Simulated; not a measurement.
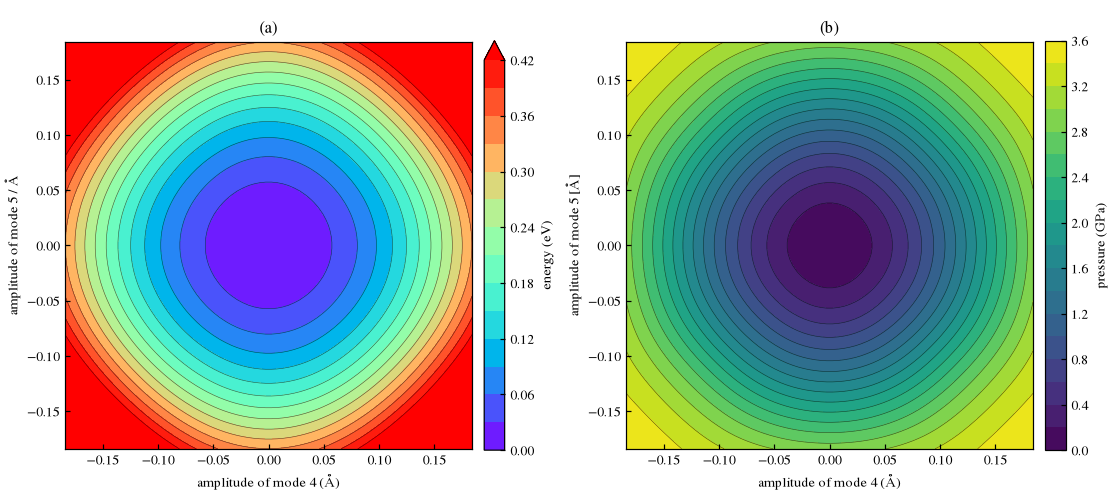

Ti (Im-3m, No. 229; 2 atoms in the cell). The energy is mapped over two normal modes frozen in (zone-centre modes of the 2-atom cell of this scan, which folds in the wave vector (1/2, 1/2, 1/2) of the primitive cell). First axis: amplitude of mode 4 (224 cm⁻¹), largest displacement. Second axis: amplitude of mode 5 (224 cm⁻¹), largest displacement. Nothing is relaxed (the cell and all other modes fixed). Grid: 11 × 11 points; 21 points were computed and 100 follow by symmetry. Points are written as (first, second). Energies: eV per cell, counted from the lowest grid point. Theory: DFT PBEsol, scalar-relativistic, plane waves, PAW. Settings: cutoff 520 eV, k-mesh 14×14×14, gaussian smearing 0.15 eV, no spin polarisation.

Panel (a) is the energy; panel (b) is the computed pressure, in GPa.

Drawn: filled contours, one colour for all values above the top of the scale. Between grid points the surface is interpolated.

**How does the pressure vary over the map, and what is it at the lowest grid point?**

It runs from 0.02 GPa at (0.000 Å, 0.000 Å) to 3.57 GPa at (−0.184 Å, −0.184 Å). At the lowest grid point, (0.000 Å, 0.000 Å), it is 0.02 GPa.

```
second ↓, first →  −0.184  −0.147  −0.110  −0.074  −0.037  0.000  0.037  0.074  0.110  0.147  0.184
            0.184    3.57    3.46    3.28    3.09    2.95   2.90   2.95   3.09   3.28   3.46   3.57
            0.147    3.46    3.23    2.89    2.51    2.22   2.12   2.22   2.51   2.89   3.23   3.46
            0.110    3.28    2.89    2.38    1.85    1.46   1.32   1.46   1.85   2.38   2.89   3.28
            0.074    3.09    2.51    1.85    1.25    0.81   0.64   0.81   1.25   1.85   2.51   3.09
            0.037    2.95    2.22    1.46    0.81    0.35   0.18   0.35   0.81   1.46   2.22   2.95
            0.000    2.90    2.12    1.32    0.64    0.18   0.02   0.18   0.64   1.32   2.12   2.90
           −0.037    2.95    2.22    1.46    0.81    0.35   0.18   0.35   0.81   1.46   2.22   2.95
           −0.074    3.09    2.51    1.85    1.25    0.81   0.64   0.81   1.25   1.85   2.51   3.09
           −0.110    3.28    2.89    2.38    1.85    1.46   1.32   1.46   1.85   2.38   2.89   3.28
           −0.147    3.46    3.23    2.89    2.51    2.22   2.12   2.22   2.51   2.89   3.23   3.46
           −0.184    3.57    3.46    3.28    3.09    2.95   2.90   2.95   3.09   3.28   3.46   3.57
```

PAW datasets: the set soft_1.

The run behind this (2 atoms in its input) needed 7.3 min on 2 threads of Arm Neoverse N1. Command: `dft run input.yaml --threads 2 --pin off --max-ram 4096MiB --backend cpu --events-out ev --progress --plain --runs-dir out`. The host was shared with other jobs. The program was a development build.
